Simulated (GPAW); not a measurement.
# MoS2 (R3m) in GPAW: equation of state

How stiff is MoS2 in PBEsol, and what volume does it want? The cell is scaled to several volumes.

All numbers are computed with GPAW 26.7.0; they aren't measurements. Logs are shortened: lines on timing, memory, paths and dates and some standing lists are left out, and cuts for length are marked. The log counts tension as positive stress, the text compression.

**1. The crystal as given**

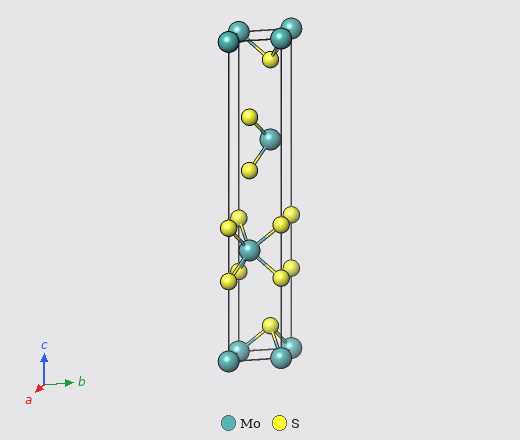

The structure, seen slightly off an axis (molybdenum teal, sulfur yellow).

Measurements of this composition are mostly on another form, of space group No. 194.

**2. Equation of state, PBEsol**

Input file run.py:

```python
from ase import Atoms
from ase.eos import EquationOfState
from ase.io import Trajectory
from ase.units import GPa
from ase.parallel import parprint
from gpaw import GPAW, PW, setup_paths

setup_paths.insert(0, '.')

atoms = Atoms(['Mo', 'S', 'S'],
              cell=[[1.58, 0.9122134253, 6.15],
                    [-1.58, 0.9122134253, 6.15],
                    [0.0, -1.8244268506, 6.15]],
              scaled_positions=[[0.0, 0.0, 0.0],
                                [0.417, 0.417, 0.417],
                                [0.25, 0.25, 0.25]],
              pbc=True)

traj = Trajectory('eos.traj', 'w')
volumes, energies = [], []
for x in [0.94, 0.96, 0.98, 1.0, 1.02, 1.04, 1.06]:
    a = atoms.copy()
    a.set_cell(atoms.cell * x**(1 / 3), scale_atoms=True)
    calc = GPAW(mode=PW(600),
                xc='PBEsol',
                kpts={'size': (10, 10, 10), 'gamma': True},
                occupations={'name': 'fermi-dirac', 'width': 0.05},
                nbands=25,
                convergence={'density': 1e-05, 'energy': 1e-05},
                maxiter=150,
                txt=f'eos-{x:.2f}.txt')
    a.calc = calc
    energies.append(a.get_potential_energy(force_consistent=True))
    volumes.append(a.get_volume())
    p = -a.get_stress()[:3].mean() / GPa
    calc.write(f'eos-{x:.2f}.gpw')
    traj.write(a)
    parprint(f'{x:.2f} {volumes[-1]:10.4f} A^3 {energies[-1]:14.6f} eV {p:9.3f} GPa', flush=True)

v0, e0, B = EquationOfState(volumes, energies, eos='birchmurnaghan').fit()
parprint(f'V0 = {v0:.4f} A^3, E0 = {e0:.6f} eV, B0 = {B / GPa:.2f} GPa')
```

Potentials or basis: PAW data sets generated in the run's folder for this functional, pw.

Launch:

```console
> gpaw-setup -f PBEsol Mo S
> OMP_NUM_THREADS=1 mpirun -n 4 gpaw python run.py
```

What it wrote:

```text
__  _  _
 | _ |_)|_||  |
 |__||  | ||/\| - 26.7.0

Input parameters:
  mode=PW(ecut=600.0),
  convergence={'density': 1e-05, 'energy': 1e-05},
  kpts=MonkhorstPack(size=(10, 10, 10), gamma=True),
  maxiter=150,
  nbands=25,
  occupations=Occupations(name='fermi-dirac', width=0.05),
  xc=XC(name='PBEsol')

Diagonalizing LCAO Hamiltonian
Converting LCAO to pw mode

       S

       S

       Mo

Atoms  # Å, Bohr magnetons
|   | symbol |         x |         y |        z |    initial magnetic moments |
|---|--------|-----------|-----------|----------|-----------------------------|
| 0 |     Mo |  0.000000 |  0.000000 | 0.000000 | ( 0.0000,  0.0000,  0.0000) |
| 1 |      S | -0.000000 | -0.000000 | 7.589669 | ( 0.0000,  0.0000,  0.0000) |
| 2 |      S | -0.000000 |  0.000000 | 4.550161 | ( 0.0000,  0.0000,  0.0000) |

Unit cell  # Å
| periodic |         x |         y |        z |  lengths |    angles |
|----------|-----------|-----------|----------|----------|-----------|
|      yes |  1.558646 |  0.899885 | 6.066882 | 6.328209 | 28.517500 |
|      yes | -1.558646 |  0.899885 | 6.066882 | 6.328209 | 28.517500 |
|      yes |  0.000000 | -1.799769 | 6.066882 | 6.328209 | 28.517500 |

Number of symmetries: 6
Symmetry operations  # r_c * U_cc + t_c -> r_c
|   | kind |            matrix            |
|---|------|------------------------------|
| 0 |  E   |  1, 0, 0,  0, 1, 0,  0, 0, 1 |
| 1 |  σ   |  1, 0, 0,  0, 0, 1,  0, 1, 0 |
| 2 |  σ   |  0, 1, 0,  1, 0, 0,  0, 0, 1 |
| 3 |  C3  |  0, 1, 0,  0, 0, 1,  1, 0, 0 |
| 4 |  C3  |  0, 0, 1,  1, 0, 0,  0, 1, 0 |
| 5 |  σ   |  0, 0, 1,  0, 1, 0,  1, 0, 0 |

BZ-sampling:
  Number of BZ points: 1000
  Number of IBZ points: 116

  Monkhorst-Pack size: [10, 10, 10]
  Monkhorst-Pack shift: [0.05, 0.05, 0.05]

K-points  # in reciprocal-cell coordinates
|     |                                coordinates |     weight |
|-----|--------------------------------------------|------------|
|   0 | (  0.00000000,   0.00000000,   0.00000000) | 0.00100000 |
|   1 | (  0.10000000,   0.00000000,  -0.10000000) | 0.00600000 |
|   2 | (  0.10000000,   0.00000000,   0.00000000) | 0.00600000 |
|   3 | (  0.10000000,   0.10000000,  -0.10000000) | 0.00600000 |
|   4 | (  0.10000000,   0.10000000,   0.00000000) | 0.00600000 |
|   5 | (  0.10000000,   0.10000000,   0.10000000) | 0.00200000 |
|   6 | (  0.20000000,  -0.10000000,  -0.10000000) | 0.00600000 |
|   7 | (  0.20000000,   0.00000000,  -0.20000000) | 0.00600000 |
|   8 | (  0.20000000,   0.00000000,  -0.10000000) | 0.01200000 |
|   9 | (  0.20000000,   0.00000000,   0.00000000) | 0.00600000 |
| ... |                                            |            |
| 115 | (  0.50000000,   0.50000000,   0.50000000) | 0.00100000 |

Plane wave coefficients: 1722
Cutoff: 600.0 eV

Spin-components: 1 (collinear spins)
Bands:           25
Projectors:      16
Spin-degeneracy: 2
Datatype:        complex128

Parallelization:
  kpt:    4
  domain: 1
  band:   1

Density:
  Valence electrons: 26.0
  Components: 1
  Grid points: [36 36 36]
  Charge: 0.0  # |e|

Potential:
  Grid points: [36 36 36]

species:
  Mo:
    name:    Molybdenum
    Z:       42.0
    valence: 14
    core:    28
    charge:  0.0  # [|e|]
    compensation charges:
      type: gauss
      rc: 0.38  # [Å]
      lmax: 2
    cutoffs:
      filter: 2.16  # [Å]
      core: 1.42  # [Å]
    projectors
    | kind |    occ | energy [eV] | rcut [Å] |
    |------|--------|-------------|----------|
    |   4s |  2.000 |     -64.262 |    1.238 |
    |   5s |  1.000 |      -4.116 |    1.238 |
    |   4p |  6.000 |     -38.461 |    1.296 |
    |   5p |  0.000 |      -1.012 |    1.296 |
    |   4d |  5.000 |      -3.770 |    1.296 |
    |    d |        |      23.442 |    1.296 |

    Using partial waves for Mo as LCAO basis

  S:
    name:    Sulfur
    Z:       16.0
    valence: 6
    core:    10
    charge:  0.0  # [|e|]
    compensation charges:
      type: gauss
      rc: 0.24  # [Å]
      lmax: 2
    cutoffs:
      filter: 1.77  # [Å]
      core: 1.66  # [Å]
    projectors
    | kind |    occ | energy [eV] | rcut [Å] |
    |------|--------|-------------|----------|
    |   3s |  2.000 |     -17.192 |    0.974 |
    |   3p |  4.000 |      -6.978 |    0.979 |
    |    s |        |      10.020 |    0.974 |
    |    p |        |      20.234 |    0.979 |
    |    d |        |       0.000 |    0.900 |

    Using partial waves for S as LCAO basis

Reference energy: -131755.109894  # eV

eigensolver:
  PPCG
  Converge bands: occupied
  niter=2

density mixing:
  MSR1-Mixer
  Pratt-step length: 0.05
  Maximum mixing coefficient: 0.75
  Old densities: 10
  SVD Regularization: 0.005
  Good broyden scale: 1.0
  Trust region scale: 1.0
  Backstep threshold: 4.0
  History deletion threshold: 6.0
  Fourier metric: weight=20.0, sigma=0.015

occupation numbers:
  Fermi-Dirac:
    width: 0.0500  # eV

poisson solver:
  ecut: 4800.0  # eV

xc functional:
  name: PBEsol with 2 nearest neighbor stencil

convergence criteria:
- Maximum integral of absolute [dens]ity change: 1e-05 electrons / valence electron
- Maximum [total energy] change in last 3 cyles: 1e-05 eV / valence electron
- Maximum integral of absolute [eigenst]ate change: 4e-08 eV^2 / valence electron
maximum number of iterations: 150

SCF iterations
|iter     | |      energy | eigst |  dens |
|---------|-|-------------|-------|-------|
|iter:   1| |  -25.169585 | +0.40 |       |
|iter:   2| |  -24.713386 | -1.58 | -1.00 |
|iter:   3| |  -23.697225 | -1.27 | -1.07 |
|iter:   4| |  -23.667684 | -2.46 | -1.53 |
|iter:   5| |  -23.665611 | -3.24 | -1.89 |
|iter:   6| |  -23.665286 | -4.52 | -2.62 |
|iter:   7| |  -23.665204 | -5.00 | -3.00 |
|iter:   8| |  -23.665187c| -5.81 | -3.38 |
|iter:   9| |  -23.665183c| -6.63 | -3.67 |
|iter:  10| |  -23.665183c| -8.10c| -4.42 |
|iter:  11| |  -23.665183c| -8.74c| -5.20c|

Converged in 11 steps
Energy contributions relative to reference atoms: (reference = -131755.109894)

Energy contributions:
  Kinetic:           7.032917
  Coulomb:         -11.176128
  Zero:             -0.148279
  External:          0.000000
  Xc:              -19.373693
  Entropy:          -0.000002
  Spinorbit:         0.000000
  ----------------------------
  Free energy:     -23.665184
  Extrapolated:    -23.665183

dipole moment: (0.000000, 0.000000, -85.712478)  # |e|*Ang

Fermi level: 9.259
Eigenvalues  # (at kpt = [0.000, 0.000, 0.000])
| band index |      eig [eV] | occ [0-2] |
|------------|---------------|-----------|
|          0 |       -52.689 |     2.000 |
|        ... |               |           |
|          5 |        -4.702 |     2.000 |
|          6 |         1.511 |     2.000 |
|          7 |         5.193 |     2.000 |
|          8 |         5.193 |     2.000 |
|          9 |         6.412 |     2.000 |
|         10 |         6.412 |     2.000 |
[... 8 lines left out ...]
|         19 |        17.341 |     0.000 |
|         20 |        18.930 |     0.000 |
|        ... |               |           |
|         24 |        22.073 |     0.000 |

Gap: 0.865 eV
Transition (v -> c):
  (s=0, k=115, n=12, [0.50, 0.50, 0.50]) -> (s=0, k=7, n=13, [0.20, 0.00, -0.20])
Direct/indirect transitions are different
Direct gap: 2.048 eV
Transition at: (s=0, k=22, n=12, [0.30, 0.00, -0.30])

Stress tensor  # eV/Ang^3
|         x |         y |         z |
|-----------|-----------|-----------|
| -0.036560 |  0.000000 |  0.000000 |
|  0.000000 | -0.036560 | -0.000000 |
|  0.000000 | -0.000000 | -0.060151 |

# Writing to eos-0.96.gpw (mode='')
```

Wall time 7.7 min (4 MPI ranks of Arm Neoverse V2, shared host); peak memory 0.51 GiB.

Results:

```yaml
Equilibrium_volume: 17.76 Å³/atom
Bulk_modulus_at_fixed_shape_and_positions: 154 GPa
Pressure_derivative_of_the_bulk_modulus: 4.4
```

Energy against volume, from the lowest point:
```tsv
volume (Å³/atom)	energy (meV/atom)
16.664	36.50
17.019	16.11
17.373	4.23
17.728	0.00
18.083	2.63
18.437	11.42
18.792	25.74
```

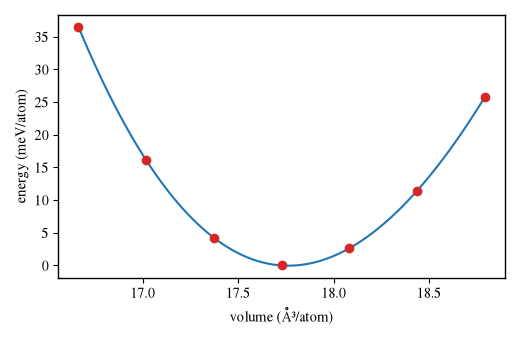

E(V) and its fit.

Caveat: the cell was scaled at fixed shape and fractional positions, which overstates the stiffness of a crystal with free parameters, most of all of layers and chains; the program warned that so skewed a cell can give wrong results.
